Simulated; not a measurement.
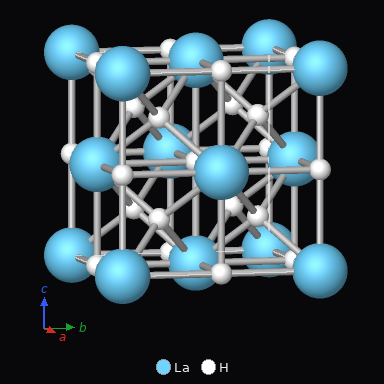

View slightly off an axis, drawn as a ball-and-stick model. The parallelepiped is the conventional unit cell.

Connected in the drawing: H–La up to 3.04 Å (cut-off distances).

The composition is LaH3.

### To which structure type does it belong?

D0₃ (BiF₃ or Fe₃Al type).

### What extended units do the bonds make?

The bonds build a three-dimensional framework.

Its origin is a structure listed in the Materials Project. Earlier steps of the study may have refined or changed the cell and positions. It was run through an electronic-structure code as a DFT input.

The PBE single point behind this (4 atoms in its input) took 0.68 s of wall time on one thread of Arm Neoverse V2, with a peak memory of 0.27 GiB. The host was shared, and the program was a development build.
